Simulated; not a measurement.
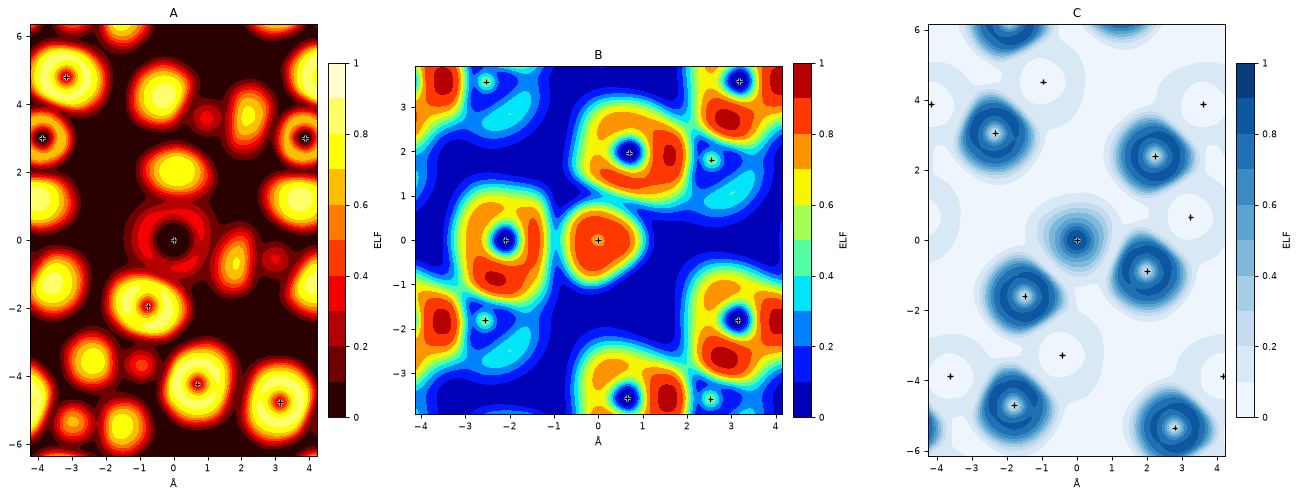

The ELF of 3 systems, each on a plane through atoms (crosses mark nuclei in the plane).

All numbers below come from an electronic-structure code, DFT PBE, scalar-relativistic, plane waves, PAW.

System 1: HfSi₁₅C₁₆ (cell with a defect), the (11̄0) plane of the calculation cell. 

```
Hf Si C
1.0
    -4.37973   -4.37973    4.37973
     4.37973    4.37973    4.37973
    -4.37973    4.37973   -4.37973
Hf Si C
1 15 16
Cartesian
  1.0949 1.0949 1.0949
  -3.2752 3.2597 -1.0698
  -1.0698 5.4651 -1.0698
  -3.2848 1.0949 1.0949
  -1.1200 3.3099 1.1045
  1.0949 5.4747 1.0949
  -3.2752 -1.0698 3.2597
  -1.1200 1.1045 3.3099
  1.0853 3.3099 3.3099
  3.2597 5.4651 3.2597
  -1.0698 -1.0698 5.4651
  1.0949 1.0949 5.4747
  3.2597 3.2597 5.4651
  -3.2944 3.2597 3.2597
  -1.0698 5.4842 3.2597
  -1.0698 3.2597 5.4842
  -0.1141 2.3040 2.3040
  0.0173 0.0173 4.3771
  2.1725 2.1725 4.3771
  -4.3824 2.1725 2.1725
  -2.2072 4.3971 2.1925
  0.0173 6.5722 2.1725
  0.0173 4.3771 0.0173
  -2.2072 2.1925 4.3971
  -4.3824 0.0173 0.0173
  -2.1872 2.1725 0.0173
  2.1725 4.3771 2.1725
  0.0173 2.1725 6.5722
  -2.1872 0.0173 2.1725
  4.2656 4.2656 4.2656
  -2.0757 -2.0757 4.2656
  -2.0757 4.2656 -2.0757
```

System 2: Zn₁₇CdO₁₈ (cell with a defect), the (011̄) plane of the calculation cell. 

```cif
data_structure
_symmetry_space_group_name_H-M 'P 1'
_symmetry_Int_Tables_number 1
_cell_length_a 7.7641
_cell_length_b 7.7641
_cell_length_c 7.7641
_cell_angle_alpha 78.628
_cell_angle_beta 78.628
_cell_angle_gamma 78.628
_cell_volume 443.69
loop_
_atom_site_label
_atom_site_type_symbol
_atom_site_fract_x
_atom_site_fract_y
_atom_site_fract_z
_atom_site_occupancy
Cd1 Cd 0.38869 0.05535 0.05535 1
Zn1 Zn 0.05265 0.39104 0.05532 1
Zn2 Zn 0.38866 0.71932 0.39104 1
Zn3 Zn 0.38866 0.39104 0.71932 1
Zn4 Zn 0.05265 0.05532 0.39104 1
Zn5 Zn 0.72437 0.71932 0.05532 1
Zn6 Zn 0.72177 0.38844 0.38844 1
Zn7 Zn 0.05560 0.72227 0.72227 1
Zn8 Zn 0.72437 0.05532 0.71932 1
Zn9 Zn 0.44555 0.45001 0.11222 1
Zn10 Zn 0.10689 0.77356 0.11147 1
Zn11 Zn 0.44555 0.11222 0.45001 1
Zn12 Zn 0.44480 0.77356 0.77356 1
Zn13 Zn 0.11046 0.44438 0.44438 1
Zn14 Zn 0.78334 0.11222 0.11222 1
Zn15 Zn 0.77772 0.77713 0.44438 1
Zn16 Zn 0.10689 0.11147 0.77356 1
Zn17 Zn 0.77772 0.44438 0.77713 1
O1 O 0.25081 0.91747 0.91747 1
O2 O 0.93049 0.26376 0.92787 1
O3 O 0.26120 0.59716 0.26376 1
O4 O 0.26120 0.26376 0.59716 1
O5 O 0.93049 0.92787 0.26376 1
O6 O 0.59709 0.59716 0.92787 1
O7 O 0.59492 0.26159 0.26159 1
O8 O 0.92873 0.59540 0.59540 1
O9 O 0.59709 0.92787 0.59716 1
O10 O 0.31304 0.34123 0.97971 1
O11 O 0.98318 0.64985 0.98325 1
O12 O 0.31304 0.97971 0.34123 1
O13 O 0.31659 0.64985 0.64985 1
O14 O 0.98421 0.31765 0.31765 1
O15 O 0.67457 0.97971 0.97971 1
O16 O 0.65098 0.65088 0.31765 1
O17 O 0.98318 0.98325 0.64985 1
O18 O 0.65098 0.31765 0.65088 1
```

System 3: Ti₉PbO₂₀ (cell with a defect), the (011) plane of the calculation cell. Computed without spin polarisation.

```cif
data_structure
_symmetry_space_group_name_H-M 'P 1'
_symmetry_Int_Tables_number 1
_cell_length_a 7.7199
_cell_length_b 7.7199
_cell_length_c 7.7199
_cell_angle_alpha 102.179
_cell_angle_beta 113.236
_cell_angle_gamma 113.236
_cell_volume 349.94
loop_
_atom_site_label
_atom_site_type_symbol
_atom_site_fract_x
_atom_site_fract_y
_atom_site_fract_z
_atom_site_occupancy
Pb1 Pb 0.40000 0.80000 0.60000 1
Ti1 Ti 0.00411 0.99868 0.00439 1
Ti2 Ti 0.19429 0.39561 0.79971 1
Ti3 Ti 0.79589 0.60029 0.19457 1
Ti4 Ti 0.60571 0.20543 0.40132 1
Ti5 Ti 0.50158 0.26287 0.75489 1
Ti6 Ti 0.09201 0.43871 0.13713 1
Ti7 Ti 0.29842 0.85330 0.96129 1
Ti8 Ti 0.90000 0.05000 0.35000 1
Ti9 Ti 0.70799 0.64511 0.54670 1
O1 O 0.49355 0.06258 0.53882 1
O2 O 0.10301 0.24115 0.94370 1
O3 O 0.30645 0.64527 0.76904 1
O4 O 0.90000 0.84108 0.14108 1
O5 O 0.69699 0.44069 0.33815 1
O6 O 0.40000 0.57659 0.37659 1
O7 O 0.00352 0.78756 0.79468 1
O8 O 0.19958 0.20315 0.59011 1
O9 O 0.79648 0.39116 0.98404 1
O10 O 0.60042 0.99052 0.20357 1
O11 O 0.49746 0.45630 0.95931 1
O12 O 0.07624 0.63096 0.33742 1
O13 O 0.30254 0.06185 0.15885 1
O14 O 0.90000 0.25892 0.55892 1
O15 O 0.72376 0.86118 0.75473 1
O16 O 0.40000 0.02341 0.82341 1
O17 O 0.98695 0.19643 0.19685 1
O18 O 0.19288 0.60532 0.00884 1
O19 O 0.81305 0.80989 0.40948 1
O20 O 0.60712 0.41596 0.61244 1
```

Which map belongs to which system?

Panel A is system 3, Ti₉PbO₂₀: the plane holds Pb, Ti and O. Pb–O (2.09 Å): the ELF peaks at about 0.80 in the valence shell of O, 0.6 Å from its nucleus, and drops to about 0.25 between the two atoms. Panel B is system 1, HfSi₁₅C₁₆: the plane holds Hf, Si and C. Si–C (1.86 Å): the ELF peaks at about 0.90 between the atoms; a shared electron pair. Panel C is system 2, Zn₁₇CdO₁₈: the plane holds Cd, Zn and O. Zn–O (2.00 Å): the ELF peaks at about 0.85 in the valence shell of O, 0.6 Å from its nucleus, and is about 0.25 at the midpoint (no localised pair shows between them).

Time and hardware: 3 timed runs behind this (PBE relaxation; inputs of 30 to 36 atoms) took 10 to 39 s of wall time each, on 8 threads of Arm Neoverse V1. Launch command: `dft run input.yaml --threads 8 --pin off --max-ram 16384MiB --backend cpu --events-out ev --progress --plain --runs-dir out`. The hosts were shared, so the times are rough. The program was a development build.
